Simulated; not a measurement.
# Calculations on NaAg$_{2}$

### Relaxation

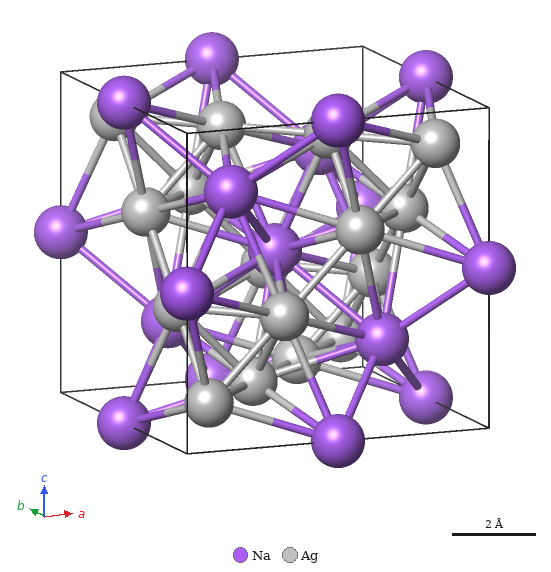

Starting structure of solid NaAg$_{2}$ (set up in Fd-3m). A ball-and-stick model of the conventional cell (4 times the calculation's cell), seen slightly off an axis. Lengths and directions refer to the drawn axes.

Case: relaxed at -2 GPa.

Theory: DFT PBEsol, scalar-relativistic, plane waves, PAW.

The input:
```yaml
crystal:
  lattice:
    - [0.0, 3.9505044731, 3.9505044731]
    - [3.9505044731, 0.0, 3.9505044731]
    - [3.9505044731, 3.9505044731, 0.0]
  atoms:
    - { symbol: Na, position: [0.5, 0.5, 0.5] }
    - { symbol: Na, position: [0.75, 0.75, 0.75] }
    - { symbol: Ag, position: [0.125, 0.125, 0.125] }
    - { symbol: Ag, position: [0.625, 0.125, 0.125] }
    - { symbol: Ag, position: [0.125, 0.125, 0.625] }
    - { symbol: Ag, position: [0.125, 0.625, 0.125] }
basis:
  ecutwfc: 420
kpoints:
  mp_grid: { grid: [8, 8, 8] }
hamiltonian:
  xc: pbesol
scf:
  occupations: { method: gaussian, width: 0.1 }
output:
  forces: true
  stress: true
  eigenvalues: true
relax:
  adjacent_minimum: "off"
  f_tol: 0.008
  max_steps: 50
  cell: { stress_tol: 0.08, p_target: -2.0 }
```

Launched with:
```bash
dft run input.yaml --threads 1 --pin off --max-ram 2560MiB --backend cpu --events-out ev --progress --plain --runs-dir out
```

### Where does the relaxation end?

The energy rises by 3.8 meV per atom in 1 accepted move (2 points after the start). With the target pressure of -2 GPa, the enthalpy E + pV changes by −1.1 meV per atom. All forces vanish by symmetry, so only the cell relaxes. The pressure goes from −1.06 to −2.00 GPa. At 1 point the geometry stayed and the basis and grid were re-selected for the new cell (energy shift of 0.1 meV per atom at most each time). No atom moves by more than 0.005 Å relative to the cell. The volume changes by +1.9 %, with a = b = c 7.901 → 7.951 Å (+0.6 %). Among the contacts that change: Na1–Na2 3.421 → 3.443 Å, Na1–Ag3 3.276 → 3.296 Å, Ag3–Ag4 2.793 → 2.811 Å. The space group stays Fd-3m (No. 227). The run took 35 s on 1 thread of Arm Neoverse V1, on a shared host, peak memory 0.46 GiB.

### Relaxation

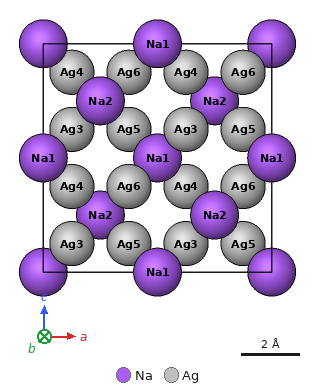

Starting structure of a crystal of NaAg2 (set up in Fd-3m). A spheres-only model of the conventional cell (4 times the calculation's cell), seen along the b axis. Lengths and directions refer to the drawn axes.

All numbers below come from DFT PBEsol, scalar-relativistic, plane waves, PAW.

Input
```yaml
crystal:
  lattice:
    - [0.0, 3.9615, 3.9615]
    - [3.9615, 0.0, 3.9615]
    - [3.9615, 3.9615, 0.0]
  atoms:
    - { symbol: Na, position: [0.5, 0.5, 0.5] }
    - { symbol: Na, position: [0.75, 0.75, 0.75] }
    - { symbol: Ag, position: [0.125, 0.125, 0.125] }
    - { symbol: Ag, position: [0.625, 0.125, 0.125] }
    - { symbol: Ag, position: [0.125, 0.125, 0.625] }
    - { symbol: Ag, position: [0.125, 0.625, 0.125] }
basis:
  ecutwfc: 420
kpoints:
  mp_grid: { grid: [8, 8, 8] }
hamiltonian:
  xc: pbesol
scf:
  occupations: { method: gaussian, width: 0.1 }
output:
  forces: true
  stress: true
  eigenvalues: true
relax:
  adjacent_minimum: "off"
  f_tol: 0.005
  max_steps: 80
  cell: { stress_tol: 0.05 }
```

Run as
```bash
dft run input.yaml --threads 1 --pin off --max-ram 2560MiB --backend cpu --events-out ev --progress --plain --runs-dir out
```

### Where does the relaxation end?

No atom moves by more than 0.005 Å relative to the cell. Cell: a = b = c 7.923 → 7.851 Å (−0.9 %). Volume −2.7 %. Among the contacts that change: Na1–Na2 3.431 → 3.399 Å, Na1–Ag3 3.285 → 3.255 Å, Ag3–Ag4 2.801 → 2.776 Å. The space group stays Fd-3m (No. 227). After 2 accepted moves (3 points after the start) the energy has fallen by 2.7 meV per atom. All forces vanish by symmetry, so only the cell relaxes. The pressure goes from −1.49 to −0.01 GPa. At 1 point the geometry stayed and the basis and grid were re-selected for the new cell (energy shift of 0.1 meV per atom at most each time). Cost: 45 s on 1 thread of Arm Neoverse V1, with other jobs on the host, peak memory 0.46 GiB.

Step by step:

```json
{"step": "0", "E − E(0), meV/atom": "0.00", "pressure, GPa": "-1.49", "volume, Å³/atom": "20.723", "note": ""}
{"step": "1", "E − E(0), meV/atom": "-2.78", "pressure, GPa": "0.18", "volume, Å³/atom": "20.093", "note": ""}
{"step": "2", "E − E(0), meV/atom": "-2.80", "pressure, GPa": "-0.01", "volume, Å³/atom": "20.161", "note": ""}
{"step": "3", "E − E(0), meV/atom": "-2.70", "pressure, GPa": "-0.01", "volume, Å³/atom": "20.161", "note": "same geometry, new basis"}
```

After the run, drawn alike:

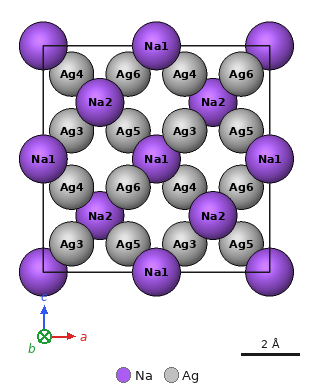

### Series

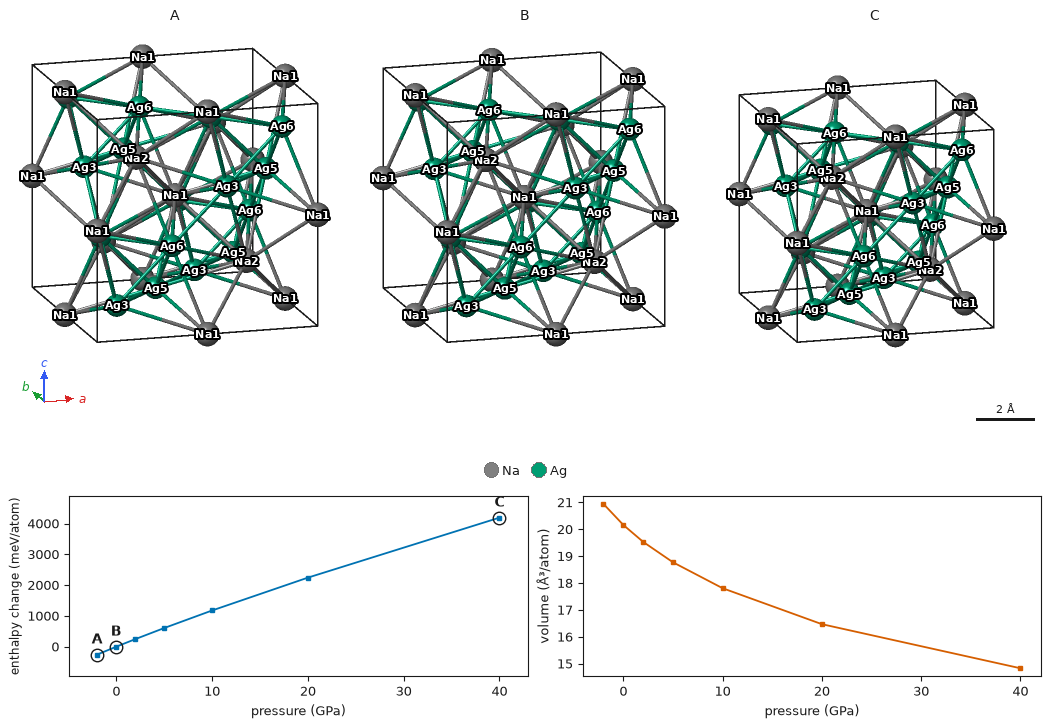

Members of a series of calculations on solid NaAg2 (set up in Fd-3m), marked on the first curve. A ball-and-stick model of the conventional cell (4 times the calculation's cell), seen slightly off an axis. Lengths and directions refer to the drawn axes.

Method: DFT PBEsol, scalar-relativistic, plane waves, PAW. Set-up: plane-wave cutoff 420 eV; occupations gaussian; smearing width 0.1 eV; no spin polarisation. The k-mesh is chosen for each cell (8×8×8, 10×10×10).

Describe the series.

The structure is relaxed at several pressures. A (pressure −2.0 GPa): enthalpy change −256 meV/atom, volume 20.94 Å³ per atom. B (pressure 0.0 GPa): enthalpy change 0.0 meV/atom, volume 20.16 Å³ per atom. C (pressure 40.0 GPa): enthalpy change 4191 meV/atom, volume 14.83 Å³ per atom. The rest compares A with C. Cell: a = b = c 7.951 → 7.087 Å (−10.9 %). Volume −29.2 %. Near-neighbour distances before and after: Na–Na 3.443 → 3.069 Å, Ag–Na 3.296 → 2.938 Å, Ag–Ag 2.811 → 2.506 Å.
